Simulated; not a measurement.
# Fermi surface of Li₃Pb (space group I4/mmm, No. 139)

Input

```yaml
crystal:
  lattice:
    - [-2.33574273, 2.33574273, 3.34429219]
    - [2.33574273, -2.33574273, 3.34429219]
    - [2.33574273, 2.33574273, -3.34429219]
  atoms:
    - { symbol: Li, position: [0.75, 0.25, 0.5] }
    - { symbol: Li, position: [0.25, 0.75, 0.5] }
    - { symbol: Li, position: [0.5, 0.5, 0.0] }
    - { symbol: Pb, position: [0.0, 0.0, 0.0] }
basis:
  ecutwfc: 420
kpoints:
  mp_grid: { grid: [12, 12, 12] }
hamiltonian:
  xc: pbe
  pseudopotentials: { kind: paw }
scf:
  occupations: { method: gaussian, width: 0.05 }
output:
  forces: true
  eigenvalues: true
  eigenstates:
    nscf_kmesh: { grid: [24, 24, 24] }
    top_band: c6
    de_dk: true
    localisation: true
  stress: true
checkpoint:
  write: ck
  compress: false
  write_wavefunctions: false
  write_every: 100000
```

Command:

```sh
dft run input.yaml --threads 1 --pin off --max-ram 3072MiB --backend cpu --events-out ev --progress --plain --runs-dir out
```

These are results of DFT PBE, scalar-relativistic, plane waves, PAW; levels and slopes on a dense k mesh at the converged density, not measurements. No spin polarisation. Mesh 24×24×24, interpolated with the band slopes. Cell and positions as given, without relaxation. The cell comes from a database of computed structures, not from a measurement.

## 1. The sheets

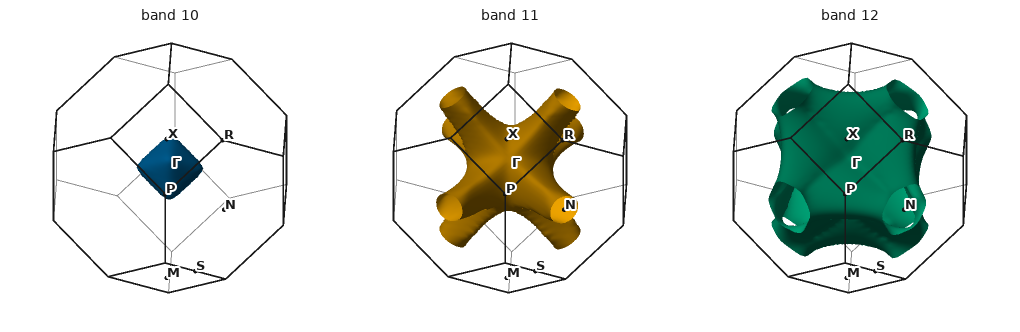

Fermi surface of this crystal. Each panel holds one band. The brighter face of a sheet looks towards empty states.

**What does each sheet look like, and where are the electron and hole pockets?**

Three bands cross the Fermi level; this is a three-dimensional metal.

Band 10: one hole pocket centred at Γ (1.4 % of the zone).
Band 11: an open hole network that joins neighbouring zones in all directions (13 % of the zone).
Band 12: a multiply connected open sheet, with filled and empty regions both running through the repeated zones in all directions (the band is filled at M, X and P and empty at Γ and N).

**How large are the density of states and the plasma frequency?**

The density of states at the Fermi level is 1.3 states/eV per primitive cell. The intraband plasma frequency is 5.5 eV in all directions.

## 2. Weight on the atoms

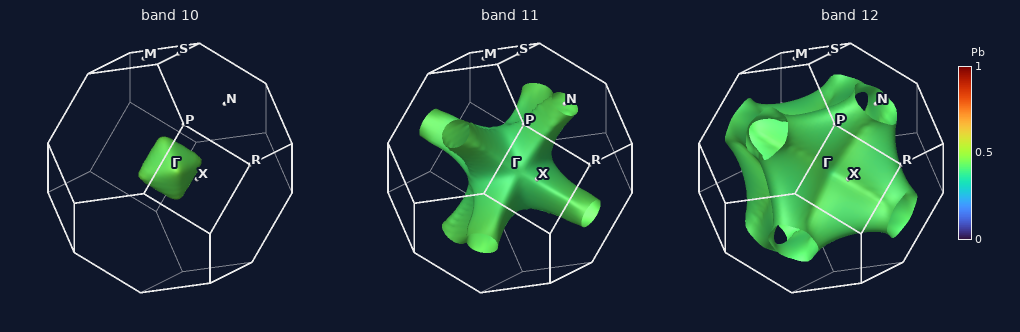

Fermi surface of this crystal, coloured by the weight of the states on Pb (Voronoi cells).

**How much Pb character do the sheets have, and what else?**

Band 10: Li (56 %) and Pb (44 %). Band 11: Li (58 %) and Pb (42 %). Band 12: Li (58 %) and Pb (42 %).

## 3. Cuts and bands

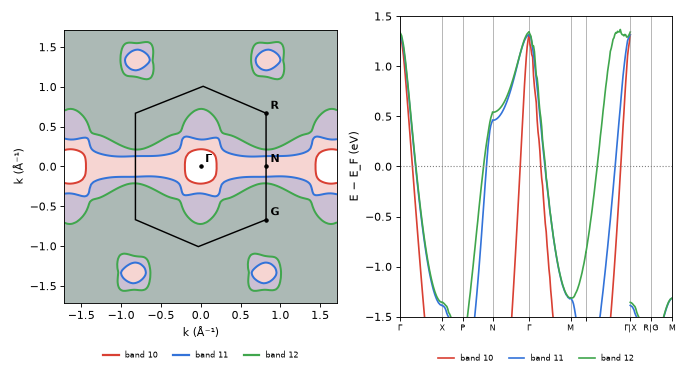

This crystal: cut through the Fermi surface in the plane through Γ, N and R, filled states shaded, and the bands that cross the Fermi level.

**For each band, read its level at the labelled points (eV from the Fermi level).**

```json
{"band": "band 10", "Γ": "+1.31", "M": "below", "X": "below", "P": "below", "N": "below"}
{"band": "band 11", "Γ": "+1.31", "M": "−1.31", "X": "−1.39", "P": "below", "N": "+0.46"}
{"band": "band 12", "Γ": "+1.34", "M": "−1.31", "X": "−1.36", "P": "below", "N": "+0.54"}
```

Negative values are filled states; "above" and "below" lie outside the plotted window.

## 4. Speeds

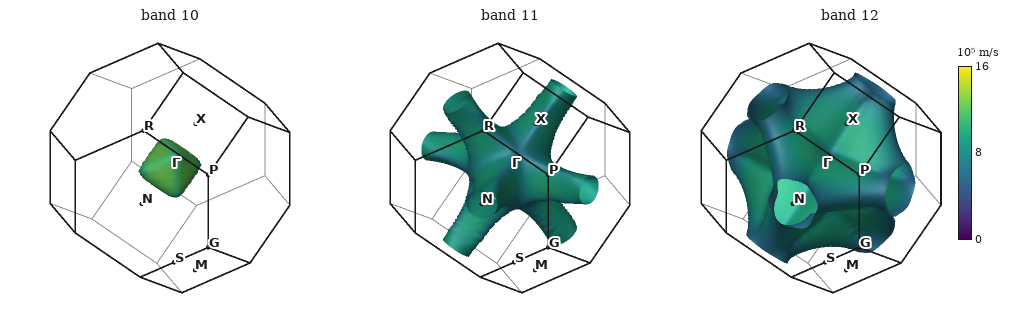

Fermi surface of this crystal, coloured by the Fermi speed.

**How fast are the electrons on each sheet?**

Band 10: 10 to 13 × 10⁵ m/s over most of the sheet, 12 × 10⁵ m/s on average over states. Band 11: 6.6 to 9.8 × 10⁵ m/s over most of the sheet, 8.5 × 10⁵ m/s on average over states. Band 12: 5.8 to 10 × 10⁵ m/s over most of the sheet, 7.9 × 10⁵ m/s on average over states.

**Which of these bands adds most to the density of states at the Fermi level?**

Band 12, with 0.74 of 1.3 states/eV per cell.

Spin-orbit coupling is left out; with Pb it can split, shift or remove sheets. Necks and pockets thinner than about two mesh steps aren't resolved, so separate pockets may in truth be joined.

Time for the whole run: 86 s on 1 thread of Arm Neoverse V1, on a shared host, peak memory 0.87 GiB.
